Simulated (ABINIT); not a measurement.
# Optical-spectrum calculation, with input and output: ScAl$_{3}$ (part 1 of 2)

ScAl$_{3}$ (Pm-3m, 4 atoms in the cell), computed with Kohn-Sham DFT of a periodic cell, LDA, PseudoDojo NC SR LDA v0.4.1 standard, no spin polarisation (ABINIT 10.8.3).

The structure derives from a Materials Project entry.

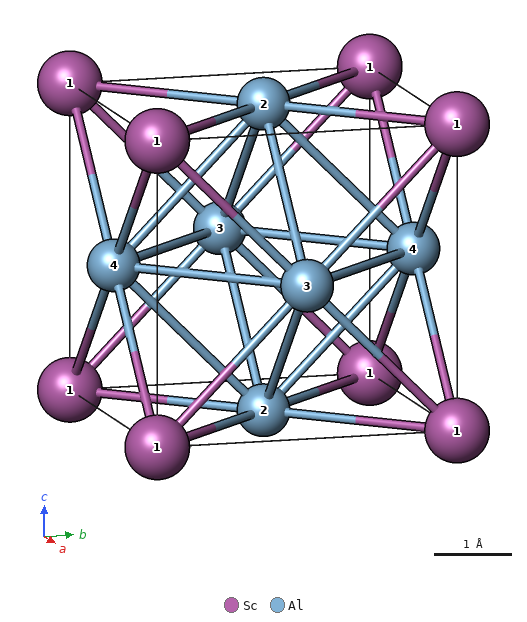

Figure 1. The structure (ball-and-stick view of the cell of the calculation, seen slightly off an axis; atoms are numbered from 1 in the order of the input). An atom can appear more than once, as a periodic image. Near neighbours in the periodic cell (some may lie outside the picture): Sc has 12 Al at 2.89 Å; Al has 8 Al at 2.89 Å and 4 Sc at 2.89 Å.

### Summary

```csv
quantity,value
outcome,converged
space group (tolerance 0.01 Å),Pm-3m (221)
electrons treated,20
free energy,−1510.9196 eV
Fermi energy,8.092 eV
pressure,−4.04 GPa
largest force (length of the vector),under 0.001 eV/Å
hardware,"1 thread of Arm Neoverse V1, 112 GiB of memory available, shared host"
wall time,9.7 min
peak memory,2.9 GiB
```

### Notes

Points of doubt noted for this run: no intraband term.

### The input
```
# Datasets
ndtset 3

# Pseudopotentials
pp_dirpath "./"
pseudos "Sc.upf, Al.upf"

# Structure
acell 4.08780657 4.08780657 4.08780657 Angstrom
rprim
     1.0000000000     0.0000000000     0.0000000000
     0.0000000000     1.0000000000     0.0000000000
     0.0000000000     0.0000000000     1.0000000000
ntypat 2
znucl 21 13
natom 4
typat 1 2 2 2
xred
            0.0            0.0            0.0
            1/2            1/2            0.0
            0.0            1/2            1/2
            1/2            0.0            1/2

# Plane-wave basis
ecut 35.0

# k points
ngkpt 12 12 12
nshiftk 1
shiftk 0.5 0.5 0.5
istwfk *1

# Exchange and correlation
ixc 7

# Bands and occupations
occopt 7
tsmear 0.1 eV

# SCF cycle
nstep 80

# Output
iomode 3
prteig 0
prtebands 0

# Dataset 1: ground state
nband1 14
tolvrs1 1.0e-12
prtden1 1
prtwf1 0
kptopt1 1

# Dataset 2: empty bands at fixed density
iscf2 -3
getden2 1
nband2 22
nbdbuf2 4
tolwfr2 1.0e-12
nstep2 120
prtden2 0
kptopt2 1

# Dataset 3: wave functions and velocity matrix elements in the full zone
optdriver3 8
wfk_task3 "wfk_optics_fullbz"
getwfk3 2
nband3 18
kptopt3 1
prtevk3 1
inclvkb3 2
```

### File optic.abi
```
&FILES
 ddkfile_1 = 'runo_DS3_1_EVK.nc',
 ddkfile_2 = 'runo_DS3_2_EVK.nc',
 ddkfile_3 = 'runo_DS3_3_EVK.nc',
 wfkfile = 'runo_DS3_WFK.nc'
/
&PARAMETERS
 broadening = 0.003675,
 domega = 0.002,
 maxomega = 0.8,
 scissor = 0.000000,
 tolerance = 0.002
/
&COMPUTATIONS
 num_lin_comp = 1,
 lin_comp = 11,
 num_nonlin_comp = 0
/
```

Launch command:
```bash
abinit run.abi > log 2>&1
optic optic.abi > optic.log 2>&1
```

### What the program printed
```
.Version 10.8.3 of ABINIT
 DATASET    1 : space group Pm -3 m (#221); Bravais cP (primitive cubic)
================================================================================
 Values of the parameters that define the memory need for DATASET  1.
     intxc =       0    ionmov =       0      iscf =       7    lmnmax =       6
     lnmax =       6     mgfft =      45  mpssoang =       3    mqgrid =    3001
     natom =       4  nloc_mem =       1    nspden =       1   nspinor =       1
    nsppol =       1      nsym =      48    n1xccc =    2501    ntypat =       2
    occopt =       7   xclevel =       1
       mpw =        4611          nfft =       91125          nkpt =          56
================================================================================
================================================================================

 DATASET    2 : space group Pm -3 m (#221); Bravais cP (primitive cubic)
================================================================================
 Values of the parameters that define the memory need for DATASET  2.
     intxc =       0    ionmov =       0      iscf =      -3    lmnmax =       6
     lnmax =       6     mgfft =      45  mpssoang =       3    mqgrid =    3001
     natom =       4  nloc_mem =       1    nspden =       1   nspinor =       1
    nsppol =       1      nsym =      48    n1xccc =    2501    ntypat =       2
    occopt =       7   xclevel =       1
       mpw =        4611          nfft =       91125          nkpt =          56
================================================================================
================================================================================

 DATASET    3 : space group Pm -3 m (#221); Bravais cP (primitive cubic)
================================================================================
 Values of the parameters that define the memory need for DATASET  3.
     intxc =       0    ionmov =       0      iscf =       7    lmnmax =       6
     lnmax =       6     mgfft =      45  mpssoang =       3    mqgrid =    3001
     natom =       4  nloc_mem =       1    nspden =       1   nspinor =       1
    nsppol =       1      nsym =      48    n1xccc =    2501    ntypat =       2
    occopt =       7   xclevel =       1
       mpw =        4611          nfft =       91125          nkpt =          56
================================================================================
================================================================================

--------------------------------------------------------------------------------
------------- Echo of variables that govern the present computation ------------
--------------------------------------------------------------------------------
 -outvars: echo values of preprocessed input variables --------
            acell      7.7248348730E+00  7.7248348730E+00  7.7248348730E+00 Bohr
              amu      4.49559100E+01  2.69815390E+01
             ecut      3.50000000E+01 Hartree
           getden1          0
           getden2          1
           getden3          0
           getwfk1          0
           getwfk2          0
           getwfk3          2
             iscf1          7
             iscf2         -3
             iscf3          7
              ixc           7
           jdtset        1    2    3
                       outvar_i_n : Printing only first  50 k-points.
         kptrlatt       12    0    0      0   12    0      0    0   12
          kptrlen      9.26980185E+01
            natom           4
            nband1         14
            nband2         22
            nband3         18
           nbdbuf1          0
           nbdbuf2          4
           nbdbuf3          0
           ndtset           3
            ngfft          45      45      45
             nkpt          56
            nstep1         80
            nstep2        120
            nstep3         80
             nsym          48
           ntypat           2
                       prtocc : prtvol=0, do not print more k-points.
                       prtocc : prtvol=0, do not print more k-points.
                       prtocc : prtvol=0, do not print more k-points.
           occopt           7
        optdriver1          0
        optdriver2          0
        optdriver3          8
           prtden1          1
           prtden2          0
           prtden3          1
        prtebands           0
           prteig           0
           prtevk1          0
           prtevk2          0
           prtevk3          1
            prtwf1          0
            prtwf2          1
            prtwf3          1
           shiftk      5.00000000E-01  5.00000000E-01  5.00000000E-01
          spgroup         221
           tolvrs1     1.00000000E-12
           tolvrs2     0.00000000E+00
           tolvrs3     0.00000000E+00
           tolwfr1     0.00000000E+00
           tolwfr2     1.00000000E-12
           tolwfr3     0.00000000E+00
           tsmear      3.67493222E-03 Hartree
            typat      1  2  2  2
         wfk_task1          0
         wfk_task2          0
         wfk_task3          7
                       outvars : Printing only first  50 k-points.
           xangst      0.0000000000E+00  0.0000000000E+00  0.0000000000E+00
                       2.0439032850E+00  2.0439032850E+00  0.0000000000E+00
                       0.0000000000E+00  2.0439032850E+00  2.0439032850E+00
                       2.0439032850E+00  0.0000000000E+00  2.0439032850E+00
            xcart      0.0000000000E+00  0.0000000000E+00  0.0000000000E+00
                       3.8624174365E+00  3.8624174365E+00  0.0000000000E+00
                       0.0000000000E+00  3.8624174365E+00  3.8624174365E+00
                       3.8624174365E+00  0.0000000000E+00  3.8624174365E+00
             xred      0.0000000000E+00  0.0000000000E+00  0.0000000000E+00
                       5.0000000000E-01  5.0000000000E-01  0.0000000000E+00
                       0.0000000000E+00  5.0000000000E-01  5.0000000000E-01
                       5.0000000000E-01  0.0000000000E+00  5.0000000000E-01
            znucl       21.00000   13.00000

================================================================================

 chkinp: Checking input parameters for consistency, jdtset=   1.

 chkinp: Checking input parameters for consistency, jdtset=   2.

 chkinp: Checking input parameters for consistency, jdtset=   3.

================================================================================
== DATASET  1 ==================================================================

--- !DatasetInfo
iteration_state: {dtset: 1, }
dimensions: {natom: 4, nkpt: 56, mband: 14, nsppol: 1, nspinor: 1, nspden: 1, mpw: 4611, }
cutoff_energies: {ecut:  35.0, pawecutdg:  -1.0, }
electrons: {nelect:   2.00000000E+01, charge:   0.00000000E+00, occopt:   7.00000000E+00, tsmear:   3.67493222E-03, }
meta: {optdriver: 0, ionmov: 0, optcell: 0, iscf: 7, paral_kgb: 0, }
...

 Exchange-correlation functional for the present dataset will be:
  LDA: Perdew-Wang 92 LSD fit to Ceperley-Alder data - ixc=7
  J.P.Perdew and Y.Wang, PRB 45, 13244 (1992)

 Real(R)+Recip(G) space primitive vectors, cartesian coordinates (Bohr,Bohr^-1):
 R(1)=  7.7248349  0.0000000  0.0000000  G(1)=  0.1294526  0.0000000  0.0000000
 R(2)=  0.0000000  7.7248349  0.0000000  G(2)=  0.0000000  0.1294526  0.0000000
 R(3)=  0.0000000  0.0000000  7.7248349  G(3)=  0.0000000  0.0000000  0.1294526
 Unit cell volume ucvol=  4.6096464E+02 bohr^3
 Angles (23,13,12)=  9.00000000E+01  9.00000000E+01  9.00000000E+01 degrees

 getcut: wavevector=  0.0000  0.0000  0.0000  ngfft=  45  45  45
         ecut(hartree)=     35.000   => boxcut(ratio)=   2.13877

--- Pseudopotential description ------------------------------------------------
- pspini: atom type   1  psp file is ./Sc.upf
  21.00000  11.00000  180309                  znucl, zion, pspdat
12 -1012 2 -1 1622                            pspcod,pspxc,lmax,lloc,mmax
     nproj     2     2     2

- pspini: atom type   2  psp file is ./Al.upf
  13.00000   3.00000  180309                  znucl, zion, pspdat
12 -1012 2 -1 1854                            pspcod,pspxc,lmax,lloc,mmax
     nproj     2     2     2

   3.07683858E+02                                ecore*ucvol(ha*bohr**3)
--------------------------------------------------------------------------------

================================================================================

--- !BeginCycle
iteration_state: {dtset: 1, }
solver: {iscf: 7, nstep: 80, nline: 4, wfoptalg: 0, }
tolerances: {tolvrs: 1.00E-12, }
...

     iter   Etot(hartree)      deltaE(h)  residm     vres2
 ETOT  1  -55.437533415626    -5.544E+01 1.370E-01 7.282E+01
 ETOT  2  -55.385942409257     5.159E-02 3.879E-02 8.965E+02
 ETOT  3  -55.504228396988    -1.183E-01 9.050E-03 1.401E+02
 ETOT  4  -55.525026811516    -2.080E-02 9.220E-03 1.125E+00
 ETOT  5  -55.525258013398    -2.312E-04 9.042E-03 4.081E-02
 ETOT  6  -55.525267641049    -9.628E-06 4.563E-03 1.378E-02
 ETOT  7  -55.525270134699    -2.494E-06 2.924E-03 4.017E-04
 ETOT  8  -55.525270287716    -1.530E-07 1.320E-03 2.394E-05
 ETOT  9  -55.525270309414    -2.170E-08 2.356E-03 1.565E-06
 ETOT 10  -55.525270314067    -4.652E-09 1.099E-03 3.972E-09
 ETOT 11  -55.525270315196    -1.130E-09 1.418E-03 8.321E-08
 ETOT 12  -55.525270315527    -3.302E-10 9.615E-04 1.885E-09
 ETOT 13  -55.525270315608    -8.121E-11 7.379E-04 5.205E-11
 ETOT 14  -55.525270315635    -2.698E-11 6.739E-04 5.782E-10
 ETOT 15  -55.525270315636    -1.407E-12 4.476E-04 2.795E-12
 ETOT 16  -55.525270315639    -3.020E-12 4.079E-04 1.257E-13

 At SCF step   16       vres2   =  1.26E-13 < tolvrs=  1.00E-12 =>converged.

 Cartesian components of stress tensor (hartree/bohr^3)
  sigma(1 1)=  1.37450137E-04  sigma(3 2)=  0.00000000E+00
  sigma(2 2)=  1.37450137E-04  sigma(3 1)=  0.00000000E+00
  sigma(3 3)=  1.37450137E-04  sigma(2 1)=  0.00000000E+00
```
